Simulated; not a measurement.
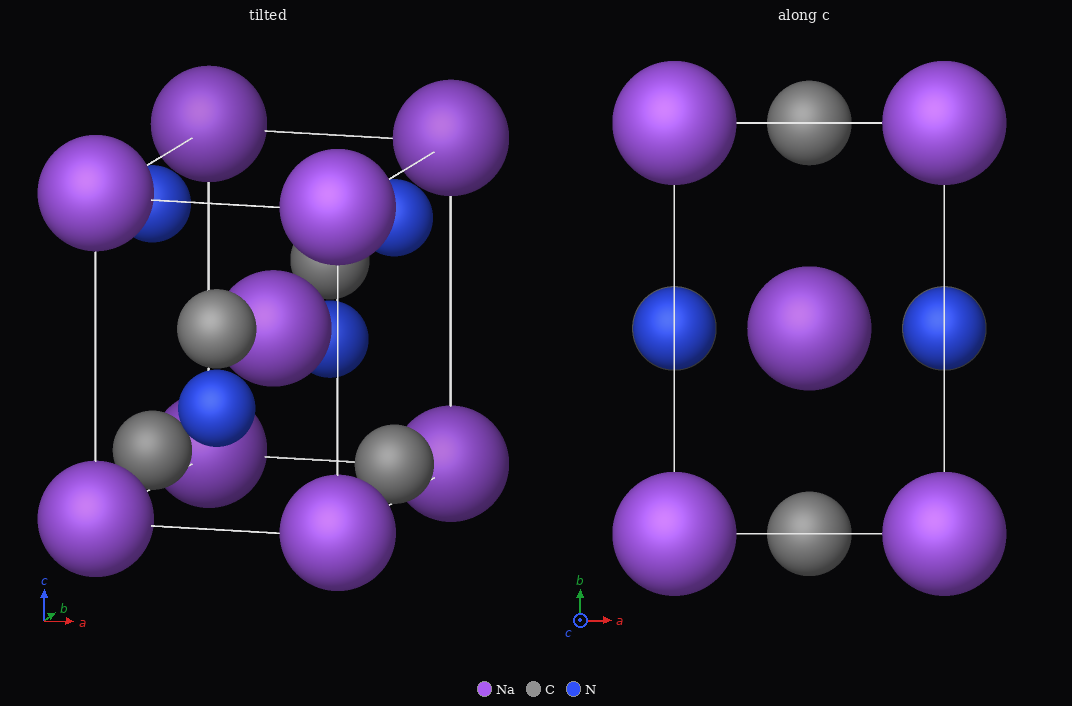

Structure drawing (spheres-only), viewed slightly off an axis and along the c axis. Atoms at the boundary of the conventional unit cell (the box) are drawn once for each face, edge or corner they touch.

The box has a = 3.686 Å, b = 5.610 Å, c = 4.830 Å, α = 90.00°, β = 90.00°, γ = 90.00°.

### What is the formula of the compound?

NaCN. The cell holds 2 Na, 2 C, 2 N, counting shared atoms by their share.

### To which lattice type does it belong?

Body-centred orthorhombic.

### What space-group symmetry does the structure have?

Imm2 (No. 44), with Na on 2a, C on 2b and N on 2b.

Source of the structure: a structure listed in the Materials Project. Earlier steps of the study may have refined or changed the cell and positions. It went into a calculation with the program.

Timing: the PBE single point behind this (3 atoms in its input) took 5.1 s of wall time on one thread (processor not recorded). The program was a development build.
